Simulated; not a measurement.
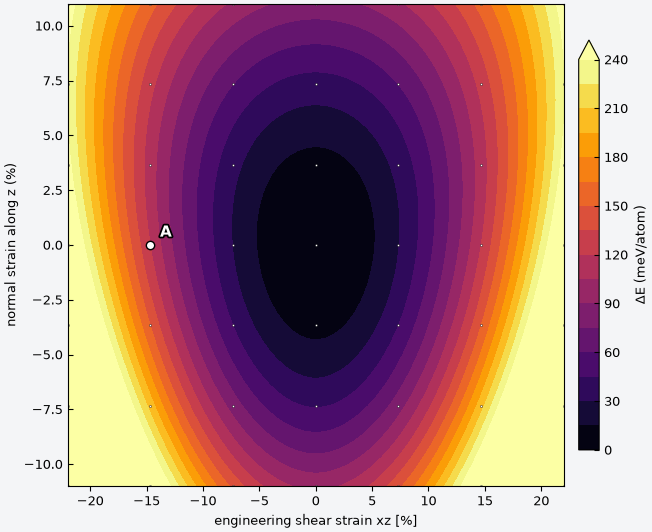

ZnSnP₂ (I-42d, No. 122; 8 atoms in the cell). The energy is mapped over two homogeneous strains (x along [1 0 0], y along [0 1 0], z along [0 0 1] of the conventional cell). First axis: engineering shear strain xz. Second axis: normal strain along z. Nothing is relaxed (fractional coordinates fixed). The grid has 7 × 7 points; 28 points were computed and 21 follow by symmetry. Points are written as (first, second). Energies are in meV/atom, from the lowest grid point. The band gap closes in part of the range. All numbers below come from an electronic-structure code, DFT PBEsol, scalar-relativistic, plane waves, PAW. Settings: cutoff 520 eV, k-mesh 8×8×8, gaussian smearing 0.05 eV, no spin polarisation.

Drawn: filled contours, dots at the grid points, one colour for all values above the top of the scale, the point A. Between grid points the surface is interpolated.

### Is A at rest? If not, where is it pushed?

A, at (−14.7 %, 0.0 %), is not a stationary point. The computed force is 17 meV/atom for each 1 % towards larger values of engineering shear strain xz and 5 meV/atom for each 1 % towards larger values of normal strain along z.

Timing: the run behind this (8 atoms in its input) took 19 min of wall time on 2 threads of Intel Xeon 6975P-C (Granite Rapids). Command: `dft run input.yaml --threads 2 --pin off --max-ram 4096MiB --backend cpu --events-out ev --progress --plain --runs-dir out`. The host was shared, so the time is rough. The program was a development build.
